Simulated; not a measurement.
**CuMo7Te16 (charge +1): single-point calculation (part 3 of 3)**

Continued. System: CuMo7Te16 (defect cell, 24 atoms in the cell, total charge +1). Method: DFT, PBE, dispersion d3bj, plane waves, PAW, spin-polarised; cutoff 420 eV, 3×3×2 k-mesh, Gaussian smearing of 0.01 eV, collinear spins. The structure derives from a Materials Project entry.

Geometry of the input (Å; fractional positions):
```
3.4970  6.0569  0.0000
3.4970  -6.0569  0.0000
0.0000  0.0000  -13.7022
Te 0.1659  0.3297  0.8822
Te 0.1642  0.8292  0.8812
Te 0.6642  0.3264  0.8836
Te 0.6670  0.8292  0.8812
Te 0.3506  0.6992  0.3938
Te 0.3170  0.1641  0.3754
Te 0.8284  0.6548  0.3841
Te 0.8488  0.1640  0.3754
Te 0.3506  0.6993  0.1051
Te 0.3171  0.1640  0.1234
Te 0.8284  0.6548  0.1147
Te 0.8489  0.1640  0.1235
Te 0.1659  0.3297  0.6166
Te 0.1642  0.8292  0.6176
Te 0.6642  0.3264  0.6152
Te 0.6670  0.8292  0.6176
Cu 0.2002  0.3982  0.2494
Mo 0.1581  0.8105  0.2494
Mo 0.6659  0.3298  0.2494
Mo 0.6543  0.8104  0.2494
Mo 0.3320  0.6620  0.7494
Mo 0.3334  0.1644  0.7494
Mo 0.8293  0.6566  0.7494
Mo 0.8330  0.1643  0.7494
```

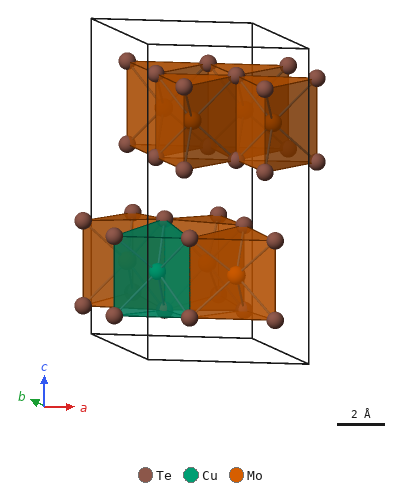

Figure 1. The structure (polyhedral view of the cell of the calculation, seen slightly off an axis; polyhedra are completed across the faces of the cell). An atom can appear more than once, as a periodic image.

### Notes

Settings noted for this run: crystal.symmetry set to {"detect": false}. The cell is charged and computed with a neutralising background, so its energy and pressure depend on the cell and aren't those of a real crystal.

Cost: the run behind this (24 atoms in its input) took 1.7 min of wall time on 4 threads of Intel Xeon 6975P-C (Granite Rapids), with a peak memory of 3.5 GiB. Command: `dft run input.yaml --threads 4 --pin off --max-ram 10240MiB --backend cpu --events-out ev --progress --plain --runs-dir out`. The host was shared, and the program was a development build.
